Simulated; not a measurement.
## Single-point calculation of Ta

The run: single-point calculation of Ta (Im-3m, 4 atoms in the cell). Method and program: DFT PBE, scalar-relativistic, plane waves, PAW, no spin polarisation.

The structure derives from an entry of the Crystallography Open Database. It belongs to a series of runs on one base structure; here: the relaxed cell repeated 4 times. Figures and captions count atoms from 1; the log counts them from 0 in places.

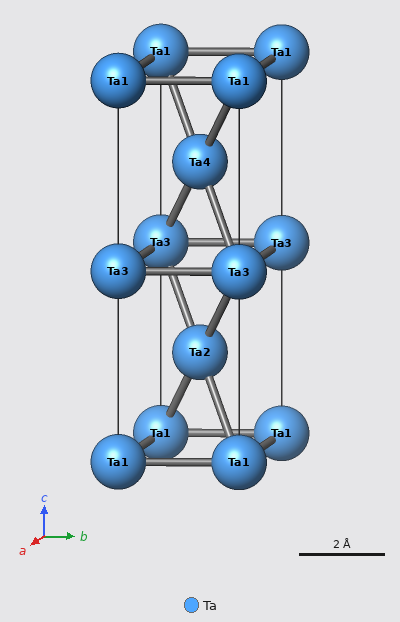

Fig. 1: The structure (ball-and-stick view of the cell of the calculation, seen slightly off an axis; atoms are numbered from 1 in the order of the input). An atom can appear more than once, as a periodic image. Near neighbours in the periodic cell (some may lie outside the picture): Ta has 8 Ta at 2.87 Å.

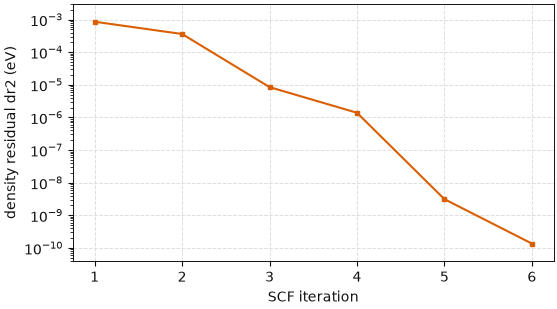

Fig. 2: Convergence of the self-consistent field: density residual dr2 against the SCF iteration. The residual falls at every step.

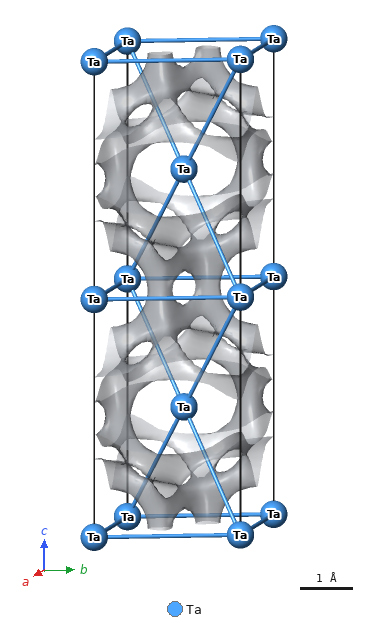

Fig. 3: Isosurface of the electron localisation function at 0.45 (grey), seen slightly off an axis. Only the valence region is drawn (cores and ρ < 0.01 e/Å³ removed). Sticks mark near contacts. The outline is the calculation cell. Profiles from the grid: Ta–Ta (2.87 Å): the ELF is about 0.30 at the midpoint; no localised pair between them. The fields are those of the smooth PAW valence density.

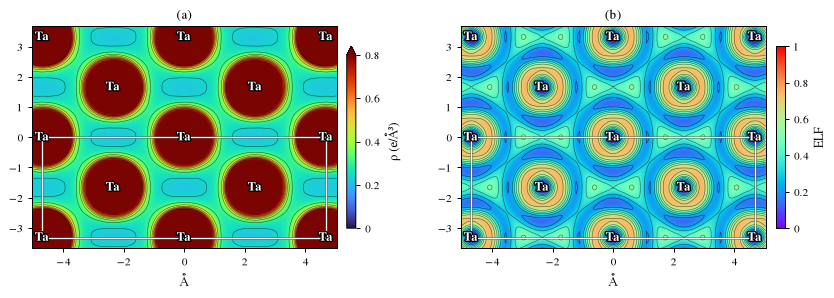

Fig. 4: (a) valence charge density (pseudo); (b) ELF on the (11̄0) plane of the calculation cell. Atoms in the plane: Ta. Ta–Ta (2.87 Å): ρ at the midpoint is about 0.3 e/Å³; the ELF is about 0.30 at the midpoint (no shared electron pair). Away from the nuclei the density in this plane falls to 0.22 e/Å³ at its lowest. The strong features right at Ta lie inside the PAW spheres (semicore, d or f shells) and say nothing about bonding.

The input that produced these results follows, with the program's output.

Input
```yaml
crystal:
  lattice:
    - [-1.6593948201, 1.6593948201, -1.6593948201]
    - [-1.6593948201, -1.6593948201, 1.6593948201]
    - [0.0, 6.6375792803, 6.6375792803]
  atoms:
    - { symbol: Ta, position: [0.0, 0.0, 0.0] }
    - { symbol: Ta, position: [0.5, 0.5, 0.25] }
    - { symbol: Ta, position: [0.0, 0.0, 0.5] }
    - { symbol: Ta, position: [0.5, 0.5, 0.75] }
basis:
  ecutwfc: 420
kpoints:
  mp_grid: { grid: [22, 22, 7] }
hamiltonian:
  xc: pbe
scf:
  occupations: { method: gaussian, width: 0.15 }
output:
  forces: true
  stress: true
  eigenvalues: true
  write_density: true
  write_potential: true
  elf: true
  volumetric_format: npy
```

Run as:
```bash
dft run input.yaml --threads 2 --pin off --max-ram 5120MiB --backend cpu --events-out ev --progress --plain --runs-dir out
```

The program's output
```
Engine: dft, x86_64-unknown-linux-gnu
Pseudopotentials: kind: paw
Pseudopotential: Ta, paw, valence charge 13, recommended cutoff 420 eV (normal), Ta.paw
Functional definition: PBE
  parameter kappa = 0.804
  parameter beta = 0.06672455060314922
  exchange = pbe_x(kappa = kappa, mu = beta*pi^2/3)
  correlation = pbe_c(beta = beta)
Crystal: 4 atoms, lattice volume = 73.109 Å³
Basis set: ecut = 420 eV, 1449 PW (Γ), exchange–correlation on 40×40×128 points (8 copies of the dense FFT grid, shifted against one another)
Bands: 32, of which v1, the nominal top of the filled ones, is band 26 counted from 1 (25 counted from 0)
Symmetry: 32 space group operations
Space group: Im-3m (ITA 229), of the structure as read, at distance tolerance 4.2e-5 Å
k-points: 532 of 3388
Non-local potential: Ta, projectors of the file, l = 0: 3, l = 1: 2, l = 2: 2, l = 3: 1
PAW form: soft (Blöchl's): semilocal exchange-correlation on the pseudo side does not see the compensation charge
PAW one-centre angular grid: Ta, 590 points (default); XC on 64 Gauss nodes
Initial density: superposition of atomic densities (neutral atoms: chi_scale 0, normalization atom), corrected by the library's trained network
Initial wavefunctions: pseudopotential atomic-orbital guess
Functional: x = pbe(κ = 0.804, μ = 0.2195149727645171), c = pbe(β = 0.06672455060314922)
SCF iter   1: F=—  HF=-39729.031936 eV  |F-HF|=—  |Δ(HF+E_count)|=         —  Δρ=2.03e-3  dr2=8.58e-4  ethr=1.77e-3  ⟨swp⟩=4.3  Hψ=66026  notcnv=0
preconditioner: auto → Kerker (q_TF=auto, 2.578 Å⁻¹)  [metal: Δε(μ)=0.001 eV  Ē_g=4.401 eV  σ=0.150 eV  W_gap=0.01  n_scr=18 (ndim 8)  ℏωp=19.4 eV  f_vac=0.000  D(μ)=5.36/eV (n_scr^D=60)]
SCF iter   2: F=—  HF=-39729.032067 eV  |F-HF|=—  |Δ(HF+E_count)|=   1.31e-4  Δρ=1.19e-3  dr2=3.61e-4  ethr=1.65e-6  ⟨swp⟩=2.0  Hψ=34821  notcnv=0
SCF iter   3: F=—  HF=-39729.032413 eV  |F-HF|=—  |Δ(HF+E_count)|=   3.47e-4  Δρ=1.56e-4  dr2=8.51e-6  ethr=6.94e-7  ⟨swp⟩=2.4  Hψ=22116  notcnv=0
SCF iter   4: F=—  HF=-39729.032418 eV  |F-HF|=—  |Δ(HF+E_count)|=   4.71e-6  Δρ=6.71e-5  dr2=1.39e-6  ethr=1.64e-8  ⟨swp⟩=2.9  Hψ=30519  notcnv=0
iter 5 did not close the SCF: its close was put off for the readings that it lacked (scf_convergence_deferred on its scf_iter line)
SCF iter   5: F=-39729.032419 eV  HF=-39729.032419 eV  |F-HF|=4.89e-9  |Δ(HF+E_count)|=   6.12e-7  Δρ=3.99e-6  dr2=3.13e-9  ethr=2.67e-9  ⟨swp⟩=2.4  Hψ=29342  notcnv=0
SCF iter   6: F=-39729.032419 eV  HF=-39729.032419 eV  |F-HF|=5.82e-11  |Δ(HF+E_count)|=   6.34e-9  Δρ=6.70e-7  dr2=1.36e-10  ethr=6.02e-12  ⟨swp⟩=6.3  Hψ=97507  notcnv=0
SCF 1 converged in 6 iterations: F = -39729.032419 eV  dr2 = 1.36e-10
  greatest PAW one-centre occupation: 0.999 electrons in one spin orbital (limit 2), on the Ta atom at site 3 (counted from 0), in its partial waves of l = 0
SCF converged after 6 iterations
Free energy (F): -39729.032419 eV
Harris-Foulkes:  -39729.032419 eV  (|F-HF|=5.82e-11)
Internal energy: -39728.972102 eV  (E = F + TS)
E sigma→0 (E₀):  -39729.002261 eV
Entropy (-TS):   -0.060317 eV (-15.079 meV/atom)
Fermi energy:    18.331096 eV
--- Per-component energies (eV) ---
  E_band       = -429.909946
  E_kinetic    = 1462.526524
  E_local      = -2223.211286  (includes V_loc(G=0)·N_el)
  E_nonlocal   = 58.907241
  E_hartree    = 769.616031
  E_xc         = -873.402007
  E_vxc        = -815.611554  (∫ρ·V_xc dr)
  E_paw        = -33586.390860  (= ΣΔE_a)
  E_vpaw       = -451.752972  (= ΣTr[D̂ρ^β])
  E_aug_tail   = 0.000531  (compensation charges beyond the density's cutoff)
  E_ewald      = -5337.018276
  E_smearing   = -0.060317  (= −TS)
  E_closure    = 0.000000  (closes the sum)
  Σ components = -39729.032419   (vs F -39729.032419, Δ=0.00e0)
--- Forces (eV/Å), atoms counted from 1 ---
  atom   1  Ta     0.00000000    -0.00000000     0.00000000
  atom   2  Ta    -0.00000000    -0.00000000    -0.00000000
  atom   3  Ta     0.00000000    -0.00000000    -0.00000000
  atom   4  Ta    -0.00000000     0.00000000     0.00000000
  max |Σ_I F_I| component: 1.26e-29 eV/Å
--- Stress (GPa, compression-positive) ---
        0.204292       0.000000      -0.000000
        0.000000       0.172065      -0.029012
       -0.000000      -0.029012       0.172065
  P = ⅓ Tr σ = 0.1828 GPa (1.828 kbar)
--- Band table (eV; the first three rows and the last of 532) ---
  k-point 0: bands = ["-48.7806", "-48.7265", "-48.7265", "-48.6719", "-15.8713", "-15.3320", "-15.3320", "-15.1113", "-14.9333", "-14.9333", "-14.7548", "-14.7515", "-14.7515", "-14.7484", "-14.7484", "-14.7484", "10.4895", "12.7446", "12.7446", "14.0235", "16.8326", "17.8058", "17.8058", "18.2546", "18.2546", "19.0666", "19.0667", "19.0667", "19.8536", "21.6172", "21.6172", "21.7113"]
  k-point 1: bands = ["-48.7793", "-48.7386", "-48.7144", "-48.6732", "-15.8582", "-15.4555", "-15.2063", "-15.1069", "-14.9735", "-14.8928", "-14.7637", "-14.7547", "-14.7531", "-14.7522", "-14.7508", "-14.7485", "10.5456", "12.2543", "13.1980", "14.0206", "16.8547", "17.5704", "18.0547", "18.1787", "18.4278", "19.0296", "19.0571", "19.1216", "19.7058", "20.9707", "21.6200", "21.8502"]
  k-point 2: bands = ["-48.7753", "-48.7500", "-48.7028", "-48.6773", "-15.8196", "-15.5709", "-15.0940", "-15.0848", "-15.0113", "-14.8539", "-14.8085", "-14.7670", "-14.7544", "-14.7529", "-14.7501", "-14.7487", "10.7118", "11.7745", "13.5643", "14.0032", "16.9203", "17.3578", "18.2552", "18.3055", "18.6344", "18.9223", "19.0227", "19.2859", "19.3384", "20.4059", "21.6069", "22.0034"]
  k-point 531: bands = ["-48.6631", "-48.6567", "-48.6062", "-48.5998", "-15.8353", "-15.8090", "-15.5975", "-15.5700", "-15.4878", "-15.4555", "-15.4518", "-15.3930", "-15.1934", "-15.1590", "-14.9089", "-14.8446", "14.4610", "14.7562", "14.8962", "14.9722", "15.0843", "15.2454", "17.3315", "17.7135", "18.1366", "18.7229", "20.6327", "21.1431", "21.8569", "21.8833", "22.7883", "22.7987"]
```

Results in brief

```json
{"quantity": "outcome", "value": "converged"}
{"quantity": "space group (tolerance 0.01 Å)", "value": "Im-3m (229)"}
{"quantity": "electrons treated", "value": "52"}
{"quantity": "free energy", "value": "−39729.0324 eV"}
{"quantity": "Fermi energy", "value": "18.331 eV"}
{"quantity": "gap on the k-point mesh", "value": "none (metallic)"}
{"quantity": "pressure", "value": "0.18 GPa"}
{"quantity": "largest force (length of the vector)", "value": "under 0.001 eV/Å"}
{"quantity": "hardware", "value": "2 threads of Intel Xeon @ 2.50GHz (Skylake/Cascade Lake), 189 GiB of memory available, shared host"}
{"quantity": "wall time", "value": "72 s (CPU time 2.3 min)"}
{"quantity": "peak memory", "value": "1 GiB"}
```

Remarks

Spin–orbit coupling is left out, which matters for Ta.
